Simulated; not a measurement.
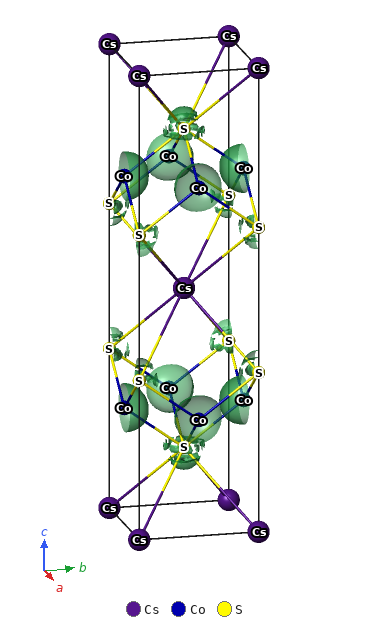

Figure. CsCo2S2. Density of the Kohn–Sham states from −4.1 to −2.0 eV about the Fermi level (the middle third of the occupied valence band), scaled to one electron a cell: green surface at 0.03 1/Å³, in the conventional cell seen slightly off an axis.

Space group I4/mmm; not relaxed (largest force 0.7 eV/Å); spin-polarised. Net moment 4.2 μB in the 5-atom cell of the calculation; other magnetic orders weren't tried. The cell comes from a database of computed structures, not from a measurement.

Theory: DFT PBE, scalar-relativistic, plane waves, PAW.

Core electrons are frozen (PAW), so the fields are smoothed inside the atomic spheres.

```
CELL_PARAMETERS angstrom
3.76575 0.00000 0.00000
0.00000 3.76575 0.00000
0.00000 0.00000 14.73596
ATOMIC_POSITIONS crystal
Cs 0.00000 0.00000 0.00000
Cs 0.50000 0.50000 0.50000
Co 0.00000 0.50000 0.25000
Co 0.50000 0.00000 0.75000
Co 0.50000 0.00000 0.25000
Co 0.00000 0.50000 0.75000
S 0.00000 0.00000 0.34346
S 0.50000 0.50000 0.84346
S 0.50000 0.50000 0.15654
S 0.00000 0.00000 0.65654
```

**Which atoms and orbitals make up these states?**

Projected on a minimal set of atomic orbitals (Löwdin), they are Co 3d (60 %) and S 3p (40 %).
- In space (atomic cells sized by Bader volumes) the density divides as Co about 55 %, S about 40 % and Cs little.
- Its net spin polarisation is +16 % (up less down).
- Little of the density lies between the atoms' surroundings.

Run time: 27 s on 2 threads of Arm Neoverse N1, on a shared host, peak memory 0.6 GiB.
